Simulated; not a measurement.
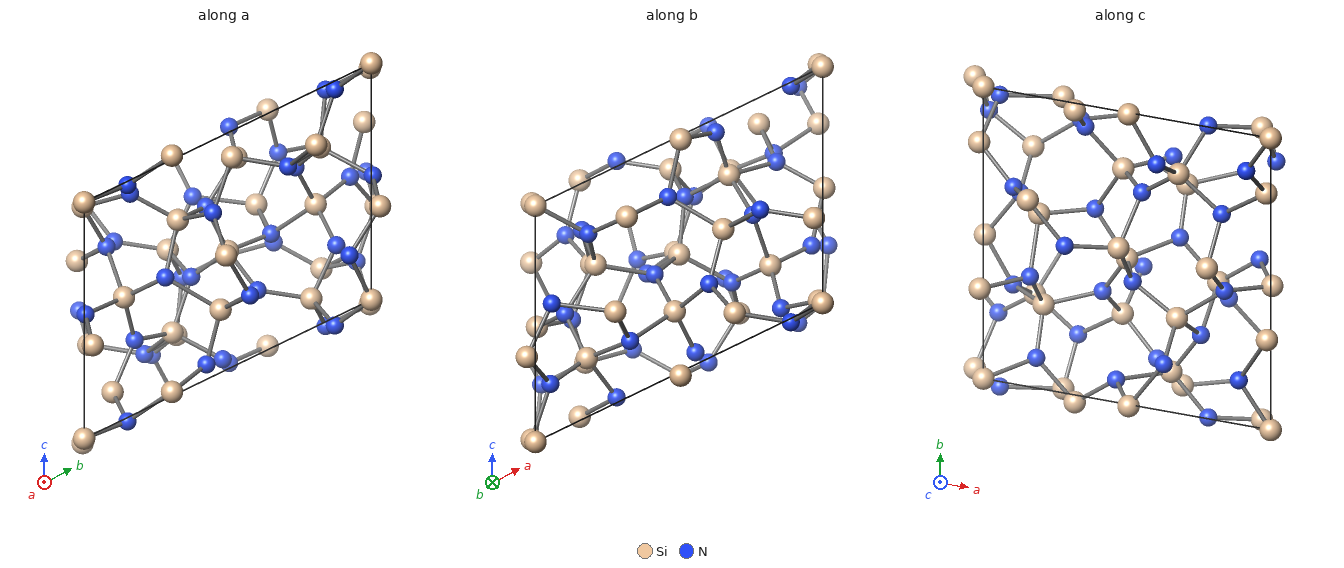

The figure gives a ball-and-stick picture of the atoms, viewed along the a axis, along the b axis and along the c axis. One simulation cell is framed, with atoms on its boundary repeated.

Unit-cell dimensions: a = 9.590 Å, b = 9.590 Å, c = 7.765 Å, α = 66.12°, β = 66.12°, γ = 89.05°.

Bond cut-offs: N–Si up to 2.11 Å (cut-off distances).

The composition is Si₂₄N₃₁.

What is the coordination of N?

Answer. Each N has three Si at about 1.6 to 1.9 Å.

Describe the connectivity.

Answer. The bonds build a three-dimensional framework.

Source of the structure: a structure as deposited in the Crystallography Open Database, repeated into a supercell with a point defect put in. Earlier steps of the study may have refined or changed the cell and positions. It was run through an electronic-structure code as a DFT input.

At this level of theory the cell isn't at rest (compressed, at 5 GPa and force components up to 3.9 eV/Å), so its distances can differ from those at equilibrium, the more so the softer the solid.

The run behind this (55 atoms in its input) took 1.8 min on one thread of Intel Xeon Platinum 8488C (Sapphire Rapids). Launch command: `dft run input.yaml --threads 1 --pin off --max-ram 3072MiB --backend cpu --events-out ev --progress --plain --runs-dir out`. The host was shared with other jobs. The program was a development build.
